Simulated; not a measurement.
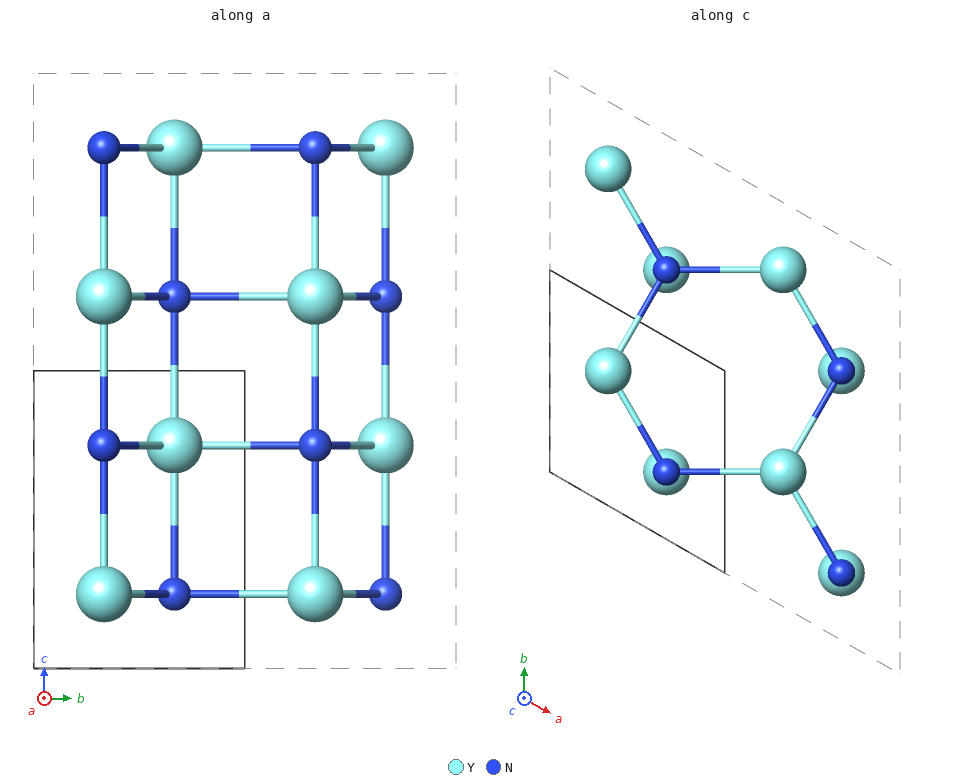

The image is a ball-and-stick drawing of a crystal, viewed along the a axis and along the c axis. Solid lines give the conventional unit cell, repeated here 2×2×2 times.

YN, space group P6_3/mmc (No. 194), a = 4.02 Å, b = 4.02 Å, c = 4.90 Å, α = 90.00°, β = 90.00°, γ = 120.00°.

The calculation used DFT, PBE, plane waves, PAW, with wavefunction cutoff 420 eV, k-points on a 12×12×6 grid, Fermi-Dirac smearing of 0.02 eV, no spin polarisation.

Predict the gap.

A semiconductor at this level, with a gap of 0.72 eV, indirect; the smallest direct gap is 0.99 eV.

Which way would the volume go on relaxing?

The computed pressure is 0.9 GPa (compressed: it would expand).

It derives from a structure listed in the Materials Project. Earlier steps of the study may have refined or changed the cell and positions. It was the input of a calculation with the program.

Timing: the PBE single point behind this (4 atoms in its input) needed 1.6 s of wall time on 4 threads of Arm Neoverse V2, with a peak memory of 0.39 GiB. The host was shared, so the time is rough. The program was a development build.
